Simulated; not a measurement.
Input of the run:

```
crystal:
  lattice:
    - [5.7729299511, 0.0, 0.0]
    - [-2.8864649755, 4.9995039919, 0.0]
    - [0.0, 0.0, 25.0803234734]
  atoms:
    - { symbol: Ti, position: [0.3333333333, 0.1666666667, 0.3189751523] }
    - { symbol: Ti, position: [0.3333333333, 0.6666666667, 0.3189751523] }
    - { symbol: Ti, position: [0.8333333333, 0.1666666667, 0.3189751523] }
    - { symbol: Ti, position: [0.8333333333, 0.6666666667, 0.3189751523] }
    - { symbol: Ti, position: [0.1666666667, 0.3333333333, 0.410163815] }
    - { symbol: Ti, position: [0.1666666667, 0.8333333333, 0.410163815] }
    - { symbol: Ti, position: [0.6666666667, 0.3333333333, 0.410163815] }
    - { symbol: Ti, position: [0.6666666667, 0.8333333333, 0.410163815] }
    - { symbol: Ti, position: [0.3333333333, 0.1666666667, 0.5047547811] }
    - { symbol: Ti, position: [0.3333333333, 0.6666666667, 0.5047547811] }
    - { symbol: Ti, position: [0.8333333333, 0.1666666667, 0.5047547811] }
    - { symbol: Ti, position: [0.8333333333, 0.6666666667, 0.5047547811] }
    - { symbol: Ti, position: [0.1666666667, 0.3333333333, 0.5914705554] }
    - { symbol: Ti, position: [0.1666666667, 0.8333333333, 0.5914705554] }
    - { symbol: Ti, position: [0.6666666667, 0.3333333333, 0.5914705554] }
    - { symbol: Ti, position: [0.6666666667, 0.8333333333, 0.5914705554] }
    - { symbol: H, position: [0.5025124615, 0.7767119136, 0.6823465763] }
    - { symbol: H, position: [0.4166666667, 0.8333333333, 0.6736066571] }
basis:
  ecutwfc: 420
kpoints:
  mp_grid: { grid: [4, 4, 1] }
hamiltonian:
  xc: pbe
  dispersion: d3bj
scf:
  occupations: { method: gaussian, width: 0.1 }
output:
  forces: true
  eigenvalues: true
  write_density: true
  write_potential: true
  elf: true
  volumetric_format: npy
relax:
  adjacent_minimum: "off"
  f_tol: 0.04
  max_steps: 100
  constraints: [{ sites: [0, 1, 2, 3, 4, 5, 6, 7] }]
efield:
  axis: 3
  dipole_correction: true
  ramp_width: 0.04
```

Launched with:
```bash
dft run input.yaml --threads 4 --pin off --max-ram 10240MiB --backend cpu --events-out ev --progress --plain --runs-dir out
```

What does the potential across the slab give for the work function?

The work function is 4.34 eV at the right face and 4.55 eV at the left. The vacuum levels differ by 0.21 eV, so the slab carries a dipole along its normal. The outermost atoms are 7.9 Å apart, which leaves 17.1 Å of vacuum in a cell 25.1 Å high.

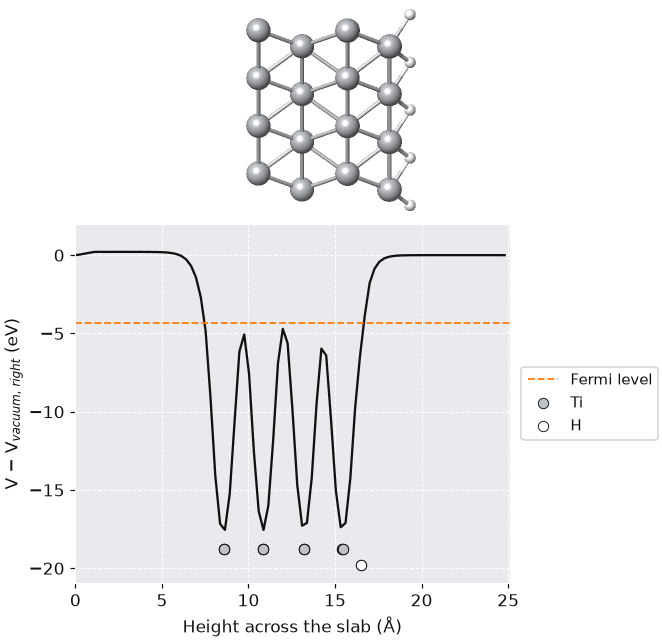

Plane-averaged electrostatic potential energy of an electron across the slab; circles at the bottom mark the heights of the atoms (positions after relaxation). The structure is drawn too.

Timing: the PBE+D3(BJ) relaxation behind this (18 atoms in its input) needed 9.8 min of wall time on 4 threads of Arm Neoverse V1, with a peak memory of 2.1 GiB. The host was shared, so the time is rough. The program was a development build.
